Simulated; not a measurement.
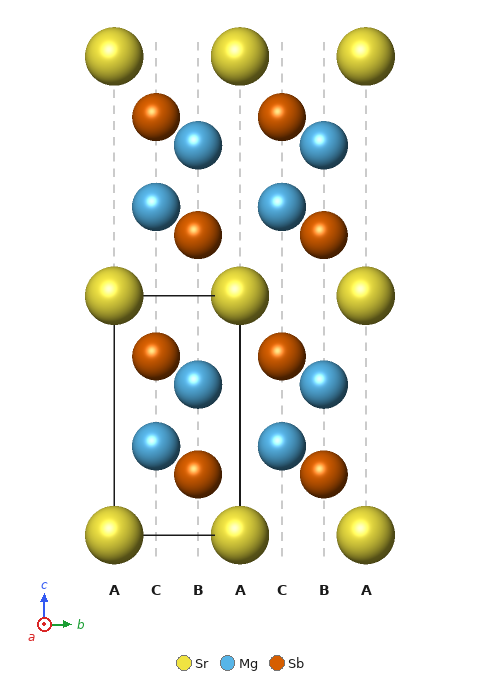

Projection along an edge of the hexagonal mesh, stacking direction c upwards. The dashed lines mark the three columns A (0, 0), B (1/3, 2/3) and C (2/3, 1/3). The sequence starts with the first layer at or above the cell's origin.

The compound is SrMg₂Sb₂, taken as the geometry relaxed with DFT LDA, scalar-relativistic, plane waves, PAW.

Read off the stacking sequence over one period.

Answer. Sr(A) – Sb(B) – Mg(C) – Mg(B) – Sb(C) (five layers in 7.65 Å).

How are the Sb layers alone stacked?

Answer. Sb layers alone: BC, the hexagonal close-packed type.

Which positions between or in the Sb layers do the other atoms fill?

Answer. Mg: two tetrahedral sites; Sr: one octahedral site, counted in one hexagonal cell.

Time and hardware: the LDA cell relaxation behind this (5 atoms in its input) took 12 s of wall time on 2 threads (processor not recorded). The program was a development build.
